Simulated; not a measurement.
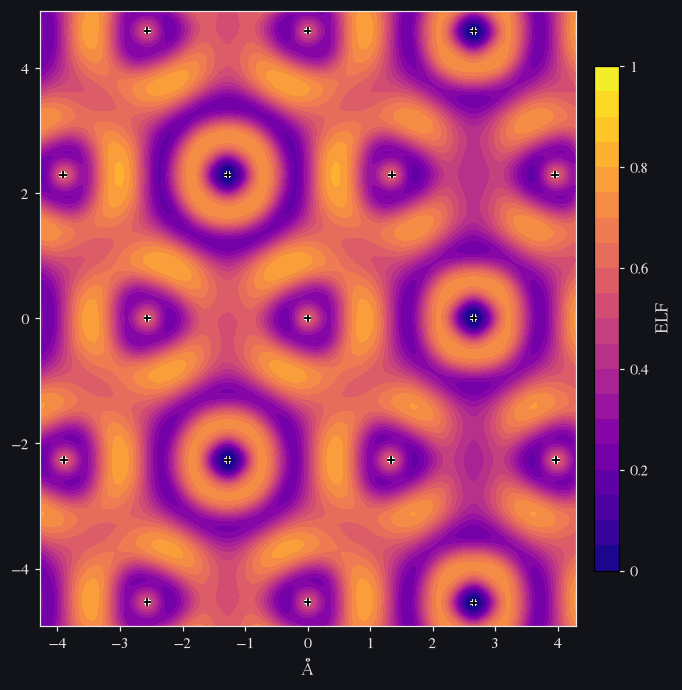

The ELF on a plane through atoms (crosses mark nuclei in the plane).

All numbers below come from DFT PBE, scalar-relativistic, plane waves, PAW.

Candidates:
A. Al3Ga4SiN8 (cell charge −1, with a compensating background) (cell with a defect), a = 6.32 Å, b = 6.32 Å, c = 6.32 Å, α = 90.22°, β = 119.87°, γ = 119.87°. 
B. ZnO, a = 3.28 Å, b = 3.28 Å, c = 5.29 Å, α = 90.00°, β = 90.00°, γ = 120.00°. Space group P6₃mc; a structure from a database of computed crystals, not necessarily the ambient phase.
C. TaSi16W6 (cell with a defect), a = 6.46 Å, b = 6.46 Å, c = 7.87 Å, α = 90.00°, β = 90.00°, γ = 90.00°. Computed without spin polarisation.

### Which candidate gave the map?

Candidate C: TaSi16W6 on the (11̄0) plane of the calculation cell, which holds Si, Ta and W. Si–Si (2.56 Å): the ELF peaks at about 0.60 in the valence shell of Si, 1.0 Å from its nucleus, and is about 0.55 at the midpoint. Si–W (2.60 Å): the ELF peaks at about 0.75 in the valence shell of Si, 0.9 Å from its nucleus, and is about 0.45 at the midpoint.

Wall time of the runs: PBE cell relaxation (4 atoms), 13 s on 4 threads of Arm Neoverse V1; PBE relaxation (2 runs, 16 to 23 atoms), 24 to 36 s each on 4 threads of Intel Xeon at 2.7 GHz. The times give a sense of scale, and aren't a controlled comparison. The hosts were shared, and the program was a development build.
